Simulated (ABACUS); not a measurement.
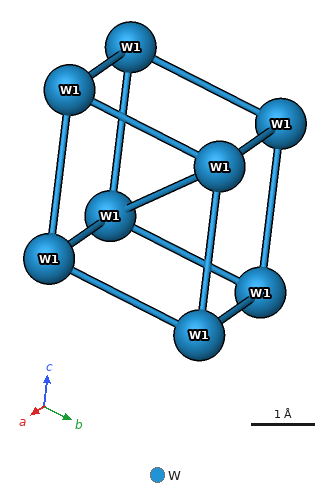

Figure 1. The structure as given in the input (ball-and-stick view of the cell of the calculation, seen slightly off an axis; atoms are numbered from 1 in the order of the input).

## Run report: W, band-structure run

W (Im-3m, 1 atom in the cell), computed with Kohn-Sham DFT of a periodic cell, PBEsol, PseudoDojo NC SR 0.5 PBE standard, no spin polarisation (ABACUS 3.10.1).

The structure derives from an entry of the Crystallography Open Database. It belongs to a series of runs on one base structure; here: bands on the converged density.

**The program's output**
```
ABACUS v3.10.1

               Atomic-orbital Based Ab-initio Computation at UStc

 ------------------------------------------------------------------------------------

 READING GENERAL INFORMATION
                           global_out_dir = OUT.W/
                           global_in_card = INPUT
                               pseudo_dir = ./
                              orbital_dir =
                                    DSIZE = 4
                                    GSIZE = 1

 READING UNITCELL INFORMATION
                                    ntype = 1
                  lattice constant (Bohr) = 1.88973
              lattice constant (Angstrom) = 1

 READING ATOM TYPE 1
                               atom label = W
                      L=0, number of zeta = 1
                      L=1, number of zeta = 1
                      L=2, number of zeta = 1
             number of atom for this type = 1

                        TOTAL ATOM NUMBER = 1
DIRECT COORDINATES
    atom                   x                   y                   z     mag                  vx                  vy                  vz
taud_W1            0.0000000000        0.0000000000        0.0000000000  0.0000        0.0000000000        0.0000000000        0.0000000000

                          Volume (Bohr^3) = 106.945
                             Volume (A^3) = 15.8476

 Lattice vectors: (Cartesian coordinate: in unit of a_0)
              +2.7407                  +0                  +0
            -0.913567            +2.58396                  +0
            -0.913567            -1.29198            +2.23777
 Reciprocal vectors: (Cartesian coordinate: in unit of 2 pi/a_0)
             +0.36487           +0.129001           +0.223436
                   -0           +0.387003           +0.223436
                   +0                  -0           +0.446873
 The esolver type has been set to : ksdft_pw

                PAO radial cut off (Bohr) = 10

 Read in pseudopotential file is W.upf
                     pseudopotential type = NC
          exchange-correlation functional = PBE
                 nonlocal core correction = 1
                        valence electrons = 14
                                     lmax = 3
                           number of zeta = 4
                     number of projectors = 8
                           L of projector = 0
                           L of projector = 0
                           L of projector = 1
                           L of projector = 1
                           L of projector = 2
                           L of projector = 2
                           L of projector = 3
                           L of projector = 3
 XC functional updated to : pbesol
          exchange-correlation functional = PBESOL
     initial pseudo atomic orbital number = 10

 SETUP THE ELECTRONS NUMBER
             electron number of element W = 14
       total electron number of element W = 14
            AUTOSET number of electrons:  = 14
                           occupied bands = 7
                                   NBANDS = 17
                                   NLOCAL = 9

%%%%%%%%%%%%%%%%%%%%%%%%%%%%%%%%%%%%%%%%%%%%%%%%%%%%%%%%%%%%%%%%%%%%%%%%%%%%%%%%%%%%%%%%%%%%%%%%%%%%%%%%%%
 Warning: the number of valence electrons in pseudopotential > 6 for W: [Xe] 4f14 5d4 6s2
 Pseudopotentials with additional electrons can yield (more) accurate outcomes, but may be less efficient.
 If you're confident that your chosen pseudopotential is appropriate, you can safely ignore this warning.
%%%%%%%%%%%%%%%%%%%%%%%%%%%%%%%%%%%%%%%%%%%%%%%%%%%%%%%%%%%%%%%%%%%%%%%%%%%%%%%%%%%%%%%%%%%%%%%%%%%%%%%%%%

 SETUP THE PLANE WAVE BASIS
 energy cutoff for charge/potential (unit:Ry) = 296
            fft grid for charge/potential = [ 30, 30, 30 ]
                        fft grid division = [ 1, 1, 1 ]
        big fft grid for charge/potential = [ 30, 30, 30 ]
                                     nbxx = 27000
                                     nrxx = 27000

 SETUP PLANE WAVES FOR CHARGE/POTENTIAL
                    number of plane waves = 9213
                         number of sticks = 603

 PARALLEL PW FOR CHARGE/POTENTIAL
     PROC   COLUMNS(POT)             PW
        1            603           9213
 --------------- sum -------------------
        1            603           9213
                            number of |g| = 151
                                  max |g| = 26.7592
                                  min |g| = 0

----------- Double Check Mixing Parameters Begin ------------
mixing_type: broyden
mixing_beta: 0.7
mixing_gg0: 1
mixing_gg0_min: 0.1
mixing_ndim: 8
----------- Double Check Mixing Parameters End ------------

 SETUP K-POINTS
                                    nspin = 1
                                   nkstot = 62
K-POINTS DIRECT COORDINATES
 KPOINTS    DIRECT_X    DIRECT_Y    DIRECT_Z  WEIGHT
       1  0.00000000  0.00000000  0.00000000  1.0000
       2  0.05000000 -0.05000000  0.05000000  1.0000
       3  0.10000000 -0.10000000  0.10000000  1.0000
       4  0.15000000 -0.15000000  0.15000000  1.0000
       5  0.20000000 -0.20000000  0.20000000  1.0000
       6  0.25000000 -0.25000000  0.25000000  1.0000
       7  0.30000000 -0.30000000  0.30000000  1.0000
       8  0.35000000 -0.35000000  0.35000000  1.0000
       9  0.40000000 -0.40000000  0.40000000  1.0000
      10  0.45000000 -0.45000000  0.45000000  1.0000
      11  0.50000000 -0.50000000  0.50000000  1.0000
      12  0.45000000 -0.45000000  0.50000000  1.0000
      13  0.40000000 -0.40000000  0.50000000  1.0000
      14  0.35000000 -0.35000000  0.50000000  1.0000
      15  0.30000000 -0.30000000  0.50000000  1.0000
      16  0.25000000 -0.25000000  0.50000000  1.0000
      17  0.20000000 -0.20000000  0.50000000  1.0000
      18  0.15000000 -0.15000000  0.50000000  1.0000
      19  0.10000000 -0.10000000  0.50000000  1.0000
      20  0.05000000 -0.05000000  0.50000000  1.0000
      21  0.00000000  0.00000000  0.50000000  1.0000
      22  0.00000000  0.00000000  0.45000000  1.0000
      23  0.00000000  0.00000000  0.40000000  1.0000
      24  0.00000000  0.00000000  0.35000000  1.0000
      25  0.00000000  0.00000000  0.30000000  1.0000
      26  0.00000000  0.00000000  0.25000000  1.0000
      27  0.00000000  0.00000000  0.20000000  1.0000
      28  0.00000000  0.00000000  0.15000000  1.0000
      29  0.00000000  0.00000000  0.10000000  1.0000
      30  0.00000000  0.00000000  0.05000000  1.0000
[... 32 further k points ...]

           k-point number in this process = 16
       minimum distributed K point number = 15

[... K-POINTS CARTESIAN COORDINATES: 16 rows ...]

[... K-POINTS DIRECT COORDINATES: 16 rows ...]

 SETUP PLANE WAVES FOR WAVE FUNCTIONS
     energy cutoff for wavefunc (unit:Ry) = 74
              fft grid for wave functions = [ 30, 30, 30 ]
                    number of plane waves = 1601
                         number of sticks = 181

 PARALLEL PW FOR WAVE FUNCTIONS
     PROC   COLUMNS(POT)             PW
        1            181           1601
 --------------- sum -------------------
        1            181           1601

 SETUP NONLOCAL PSEUDOPOTENTIALS IN PLANE WAVE BASIS
 W non-local projectors:
 projector 1 L=0
 projector 2 L=0
 projector 3 L=1
 projector 4 L=1
 projector 5 L=2
 projector 6 L=2
 projector 7 L=3
 projector 8 L=3
      TOTAL NUMBER OF NONLOCAL PROJECTORS = 32

 Init Non-Local PseudoPotential table :
 Init Non-Local-Pseudopotential done.

                                     npwx = 1168

 Make real space PAO into reciprocal space.
       max mesh points in Pseudopotential = 1001
     dq(describe PAO in reciprocal space) = 0.01
                                    max q = 1037

 number of pseudo atomic orbitals for W is 4
WARNING: norm of atomic wavefunction # 3 of atomic type W is 0.999981, renormalized
WARNING: norm of atomic wavefunction # 4 of atomic type W is 0.99991, renormalized

 -------------------------------------------
 NONSELF-CONSISTENT
 -------------------------------------------
                                 init_chg = file
 try to read charge from file
 Read in the charge density: OUT.W//W-CHARGE-DENSITY.restart

 PW ALGORITHM --------------- ION=   1  ELEC=   1--------------------------------
 k(1/62) Iter steps (avg)=15 threshold=1e-07
 k(2/62) Iter steps (avg)=20 threshold=1e-07
 k(3/62) Iter steps (avg)=16 threshold=1e-07
 k(4/62) Iter steps (avg)=17 threshold=1e-07
 k(5/62) Iter steps (avg)=21 threshold=1e-07
 k(6/62) Iter steps (avg)=20 threshold=1e-07
 k(7/62) Iter steps (avg)=16 threshold=1e-07
 k(8/62) Iter steps (avg)=13 threshold=1e-07
 k(9/62) Iter steps (avg)=17 threshold=1e-07
 k(10/62) Iter steps (avg)=24 threshold=1e-07
 k(11/62) Iter steps (avg)=16 threshold=1e-07
 k(12/62) Iter steps (avg)=23 threshold=1e-07
 k(13/62) Iter steps (avg)=19 threshold=1e-07
 k(14/62) Iter steps (avg)=16 threshold=1e-07
 k(15/62) Iter steps (avg)=15 threshold=1e-07
 k(16/62) Iter steps (avg)=14 threshold=1e-07
[... levels at 16 k points of this process ...]

 Density error is 0.00000000000
                          Error Threshold = 1.00000000000e-07
----------------------------------------------------------
     Energy           Rydberg                 eV
----------------------------------------------------------
 E_KohnSham     -151.4867237124      -2061.0826138400
 E_KS(sigma->0) -151.4865295483      -2061.0799721024
 E_Harris       -151.4867237124      -2061.0826138400
 E_band         -6.1792873741        -84.0735178668
 E_one_elec     -15.2632729668       -207.6674824781
 E_Hartree      15.9363804455        216.8255795541
 E_xc           -32.8881451977       -447.4661713404
 E_Ewald        -119.2712976652      -1622.7692561003
 E_entropy(-TS) -0.0003883281        -0.0052834752
 E_descf        0.0000000000         0.0000000000
 E_exx          0.0000000000         0.0000000000
 E_Fermi        1.6687695868         22.7047750290
----------------------------------------------------------

 charge density convergence is achieved
 final etot is -2061.0826138 eV
 EFERMI = 22.704775029 eV

 STATE ENERGY(eV) AND OCCUPATIONS    NSPIN == 1
 1/16 kpoint (Cartesian) = 0.0000 0.0000 0.0000 (1157 pws)
       1       -51.5924      0.0322581
       2       -15.2081      0.0322581
       3       -15.2081      0.0322581
       4       -15.2081      0.0322581
       5        12.7645      0.0322581
       6        21.1617      0.0322581
       7        21.1617      0.0322581
       8        21.1617      0.0322581
       9        24.6429    4.72476e-19
      10        24.6429    4.72476e-19
      11        36.9101        0.00000
      12        36.9101        0.00000
      13        36.9101        0.00000
      14        49.2034        0.00000
      15        49.2034        0.00000
      16        51.7558        0.00000
      17        51.7558        0.00000

 2/16 kpoint (Cartesian) = 0.018244 -0.012900 0.022344 (1153 pws)
       1       -51.5859      0.0322581
       2       -15.2556      0.0322581
       3       -15.2297      0.0322581
       4       -15.2297      0.0322581
       5        13.0082      0.0322581
       6        21.1383      0.0322581
       7        21.1383      0.0322581
       8        21.2741      0.0322581
       9        24.2700    8.18168e-16
      10        24.7721    3.56791e-20
      11        37.3161        0.00000
      12        37.3161        0.00000
      13        37.3181        0.00000
      14        46.3907        0.00000
      15        49.5324        0.00000
      16        51.5555        0.00000
      17        51.5555        0.00000

 3/16 kpoint (Cartesian) = 0.036487 -0.025800 0.044687 (1140 pws)
       1       -51.5670      0.0322581
       2       -15.3851      0.0322581
       3       -15.2927      0.0322581
       4       -15.2927      0.0322581
       5        13.7077      0.0322581
       6        21.1077      0.0322581
       7        21.1077      0.0322581
       8        21.6074      0.0322581
       9        23.3143    1.63970e-07
      10        25.1251    3.06409e-23
      11        38.3562        0.00000
      12        38.4752        0.00000
      13        38.4752        0.00000
      14        42.7009        0.00000
      15        50.5363        0.00000
      16        50.7704        0.00000
      17        50.7704        0.00000

 4/16 kpoint (Cartesian) = 0.054731 -0.038700 0.067031 (1152 pws)
       1       -51.5382      0.0322581
       2       -15.5634      0.0322581
       3       -15.3914      0.0322581
       4       -15.3914      0.0322581
       5        14.7685      0.0322581
       6        21.1614      0.0322581
       7        21.1614      0.0322581
       8        22.0767      0.0322580
       9        22.1506      0.0322576
      10        25.5780    3.56581e-27
      11        39.5484        0.00000
      12        39.6743        0.00000
      13        40.2076        0.00000
      14        40.2076        0.00000
      15        49.1582        0.00000
      16        49.1582        0.00000
      17        52.2435        0.00000

 5/16 kpoint (Cartesian) = 0.072974 -0.051600 0.089375 (1156 pws)
       1       -51.5030      0.0322581
       2       -15.7503      0.0322581
       3       -15.5171      0.0322581
       4       -15.5171      0.0322581
       5        16.0261      0.0322581
       6        20.7865      0.0322581
       7        21.3946      0.0322581
       8        21.3946      0.0322581
       9        22.8828    0.000891038
      10        25.8898    6.97517e-30
      11        37.4575        0.00000
      12        41.0153        0.00000
      13        42.0038        0.00000
      14        42.0038        0.00000
      15        47.2775        0.00000
      16        47.2775        0.00000
      17        54.6424        0.00000

 6/16 kpoint (Cartesian) = 0.091218 -0.064501 0.11172 (1136 pws)
       1       -51.4655      0.0322581
       2       -15.9112      0.0322581
       3       -15.6579      0.0322581
       4       -15.6579      0.0322581
       5        17.2058      0.0322581
       6        19.5785      0.0322581
       7        21.8774      0.0322581
       8        21.8774      0.0322581
       9        23.7706    1.78374e-11
      10        25.8885    7.15948e-30
      11        36.8547        0.00000
      12        41.8523        0.00000
      13        41.8523        0.00000
      14        42.2598        0.00000
      15        47.4437        0.00000
      16        47.4437        0.00000
      17        53.0246        0.00000

[... levels at 10 further k points ...]

 --------------------------------------------
 !FINAL_ETOT_IS -2061.082613840009 eV
 --------------------------------------------

 Output bands in file: OUT.W/BANDS_1.dat
```

**Standard output**
```
ABACUS v3.10.1

               Atomic-orbital Based Ab-initio Computation at UStc

 dft_functional readin is: pbesol
 dft_functional in pseudopot file is: PBE
 Please make sure this is what you need

%%%%%%%%%%%%%%%%%%%%%%%%%%%%%%%%%%%%%%%%%%%%%%%%%%%%%%%%%%%%%%%%%%%%%%%%%%%%%%%%%%%%%%%%%%%%%%%%%%%%%%%%%
 Warning: the number of valence electrons in pseudopotential > 6 for W: [Xe] 4f14 5d4 6s2
 Pseudopotentials with additional electrons can yield (more) accurate outcomes, but may be less efficient.
 If you're confident that your chosen pseudopotential is appropriate, you can safely ignore this warning.
%%%%%%%%%%%%%%%%%%%%%%%%%%%%%%%%%%%%%%%%%%%%%%%%%%%%%%%%%%%%%%%%%%%%%%%%%%%%%%%%%%%%%%%%%%%%%%%%%%%%%%%%%

 UNIFORM GRID DIM        : 30 * 30 * 30
 UNIFORM GRID DIM(BIG)   : 30 * 30 * 30
 ---------------------------------------------------------
 ---------------------------------------------------------
 SPIN    KPOINTS         PROCESSORS  THREADS
 1       62              4           4
 ---------------------------------------------------------
 Use plane wave basis
 ---------------------------------------------------------
 ELEMENT NATOM       XC
 W       1
 ---------------------------------------------------------
 Initial plane wave basis and FFT box
 ---------------------------------------------------------
 -------------------------------------------
 NONSELF-CONSISTENT :
 -------------------------------------------
 START CHARGE      : file
 ITER       ETOT/eV          EDIFF/eV         DRHO     TIME/s
 DA1     -2.06108261e+03   0.00000000e+00   0.0000e+00   0.96
```

This output came from the following input.

**The input**
```
INPUT_PARAMETERS
suffix              W
calculation         nscf
basis_type          pw
pseudo_dir          ./
symmetry            -1
dft_functional      pbesol
ecutwfc             74.0
pseudo_rcut         10
nspin               1
nbands              17
ks_solver           dav
smearing_method     fd
smearing_sigma      0.00367493
scf_thr             1e-08
scf_nmax            100
mixing_type         broyden
mixing_beta         0.7
init_chg            file
pw_diag_thr         1e-07
out_band            1
kpar                4
```

**File STRU**
```
ATOMIC_SPECIES
W 183.8400 W.upf

LATTICE_CONSTANT
1.8897261246

LATTICE_VECTORS
2.7407019400 0.0000000000 0.0000000000
-0.9135673131 2.5839585694 0.0000000000
-0.9135673131 -1.2919792843 2.2377737637

ATOMIC_POSITIONS
Direct

W
0.0
1
0.0000000000 0.0000000000 0.0000000000 1 1 1
```

**File KPT**
```
K_POINTS
8
Line
0.00000000 0.00000000 0.00000000 10 // G
0.50000000 -0.50000000 0.50000000 10 // H
0.00000000 0.00000000 0.50000000 10 // N
0.00000000 0.00000000 0.00000000 10 // G
0.25000000 0.25000000 0.25000000 10 // P
0.50000000 -0.50000000 0.50000000 1 // H
0.25000000 0.25000000 0.25000000 10 // P
0.00000000 0.00000000 0.50000000 1 // N
```

Launch command:
```bash
OMP_NUM_THREADS=1 mpirun -np 4 abacus > log
```

**Key numbers**

- outcome: converged
- space group (tolerance 0.01 Å): Im-3m (229)
- electrons treated: 14
- Fermi energy of the self-consistent step: 22.550 eV
- hardware: 4 threads of AMD EPYC (Zen 5), 16 GiB of memory available, shared host
- wall time: 1.2 s (CPU time 4.6 s)
- peak memory: 0.36 GiB

Spin–orbit coupling is left out, which matters for W.
